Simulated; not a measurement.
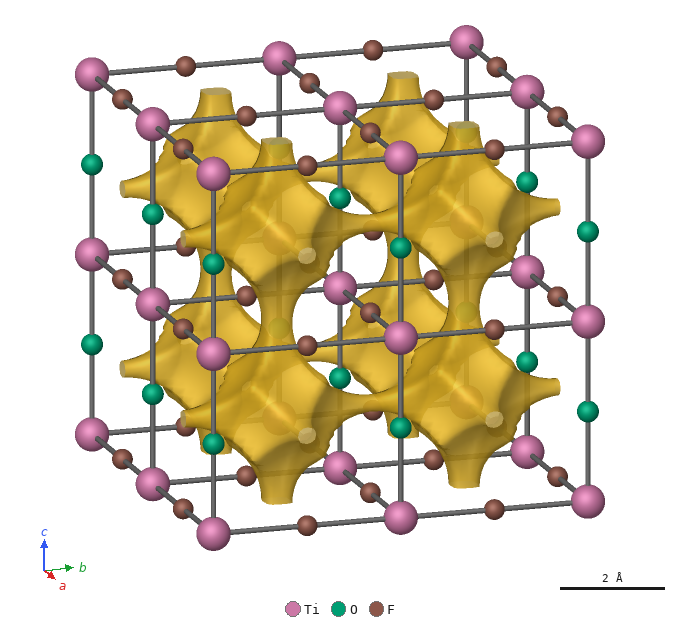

The yellow surface encloses the points that the centre of a probe sphere of radius 0.45 Å can occupy in TiOF2 in space group P4/mmm, computed on a grid of about 0.16 Å (2×2×2 cells shown, view slightly off an axis; pale faces close the region where the box cuts it).

Hard-sphere model; Shannon crystal radii (six-coordinate where tabulated): Ti 0.74 Å, O 1.26 Å, F 1.19 Å.

Origin of the cell: the end point of a relaxation at fixed volume with DFT r2SCAN, scalar-relativistic, plane waves, PAW.

```cif
data_structure
_symmetry_space_group_name_H-M 'P4/mmm'
_symmetry_Int_Tables_number 123
_cell_length_a 3.8108
_cell_length_b 3.8108
_cell_length_c 3.6141
_cell_angle_alpha 90.000
_cell_angle_beta 90.000
_cell_angle_gamma 90.000
_cell_volume 52.49
loop_
_atom_site_label
_atom_site_type_symbol
_atom_site_symmetry_multiplicity
_atom_site_Wyckoff_symbol
_atom_site_fract_x
_atom_site_fract_y
_atom_site_fract_z
_atom_site_occupancy
Ti1 Ti 1 a 0.00000 0.00000 0.00000 1
O1 O 1 b 0.00000 0.00000 0.50000 1
F1 F 2 f 0.50000 0.00000 0.00000 1
```

### Do these regions connect?

Where they connect, they form a three-dimensional network.

### What share of the cell can the probe's centre reach?

About 15 % of the volume (7.6 Å³ of 52.5 Å³).

### Give the largest included and the largest free sphere.

The largest sphere that fits anywhere has a diameter of 2.87 Å; the largest that can travel through the crystal, about 1.4 Å.

### How does the connectivity change as the probe shrinks?

Below a radius of about 0.72 Å the space forms one-dimensional channels along [001]. Below a radius of about 0.62 Å the space forms a three-dimensional network. These are grid estimates, good to about 0.05 Å.

Time and hardware: the r2SCAN fixed-volume relaxation behind this (4 atoms in its input) took 40 s on one thread of Arm Neoverse V2. Command: `dft run input.yaml --threads 1 --pin off --max-ram 2560MiB --backend cpu --events-out ev --progress --plain --runs-dir out`. The host was shared, and the program was a development build.
